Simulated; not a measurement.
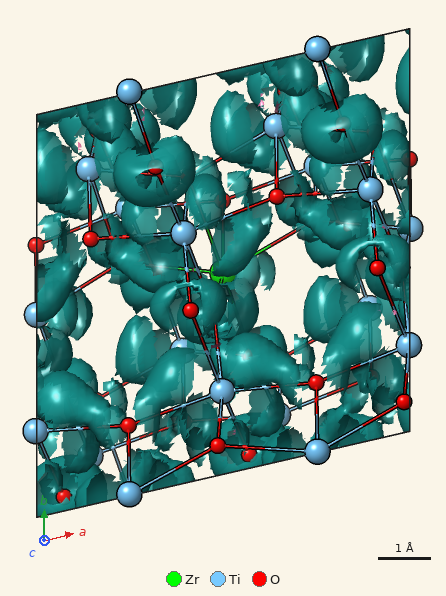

Figure 1: Zr on a titanium site in TiO2 (48-site supercell, charge −1 at the neutral defect's positions). Change of density from the neutral defect, for each electron added, positive where density is gained: teal surfaces at +0.003 and pink ones at −0.003 1/Å³, in the supercell (defect at the centre) seen along the c axis (the regions close to the nuclei are left out). Cores are masked to 1.0 Å (Zr), 1.0 Å (Ti) and 0.6 Å (O).

Host space group C2/m; k mesh 2×2×1, Gaussian smearing of 0.05 eV; spin-polarised; the charge is compensated by a uniform background, with no correction for the cell's size. The host cell comes from a database of computed structures, not from a measurement. Periodic copies of the defect are only 7.5 Å apart, so its states may overlap. The defect started at one place with small seeded moments; other sites and spin states weren't tried.

All numbers below come from DFT PBE, scalar-relativistic, plane waves, PAW.

In a PAW calculation such maps are meaningful between the atoms, not at the nuclei.

Q: Where does the charge come from or go?

A: The map is the change of the whole density, so it holds the host's screening as well as the carrier: under 10 % of it stands above the even share that like atoms far from the site hold, and about 10 % lies on the seven atoms within 2.4 Å of the site, out of 48.
- Shares are sums over atomic cells sized by the Bader volumes.
- Neither charge state keeps a moment in this calculation; in the one with an odd electron count both spins share partly filled bands, which isn't shown to be the ground state.
- The charged cell has no gap at its Fermi level and the moment changes by less than the charge: the charge is exchanged largely with partly filled bands or levels, so in this small cell it isn't a clean charge state of the defect, whatever the isolated defect does.

Run times: 3.9 min (charged defect), 12 s (perfect supercell) and 2.7 min (neutral defect), on 4 threads of Intel(R) Xeon(R) Platinum 8488C (Sapphire Rapids) (shared host).
